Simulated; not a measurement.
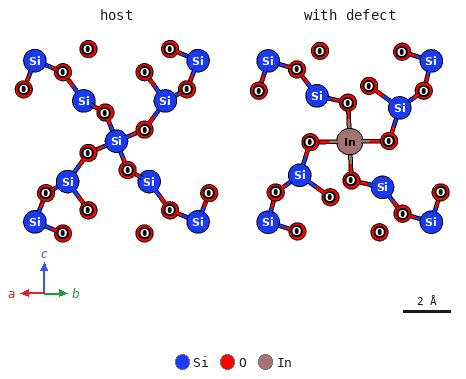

Left: perfect SiO2. Right: the same region with one point defect, after relaxing the atoms in a supercell of 48 sites. A ball-and-stick model of the atoms within 5.4 Å of one point, in a slice 5.0 Å thick across the line of sight, seen along [110].

Computed with an electronic-structure code, DFT, PBE, plane-wave PAW, default files, scalar-relativistic. Settings: plane-wave cutoff 420 eV; k-point mesh 3 × 3 × 3; occupations fermi dirac; smearing width 0.01 eV; collinear spin. The axes drawn are those of the host's conventional cell.

What kind of defect was made?

Answer. A silicon atom is replaced by indium.

The charge state of the cell is 0.

How does the lattice respond?

Answer. In the host the Si atom has 4 O at 1.61 Å; the In atom ends with 4 O at 2.04 to 2.05 Å. Of the host's atoms, an oxygen atom moves furthest from its site, by 0.92 Å. The In atom itself moves about 0.43 Å from where it was put, the exact value depending on how a shift of the host is counted. The cell's net moment is 1.00 μB.

A run of the calculation behind this (48 atoms in its input) took 23 min of wall time on 4 threads of Intel Xeon Platinum 8488C (Sapphire Rapids), with a peak memory of 4.7 GiB. The machine was shared with other jobs. The program was a development build.
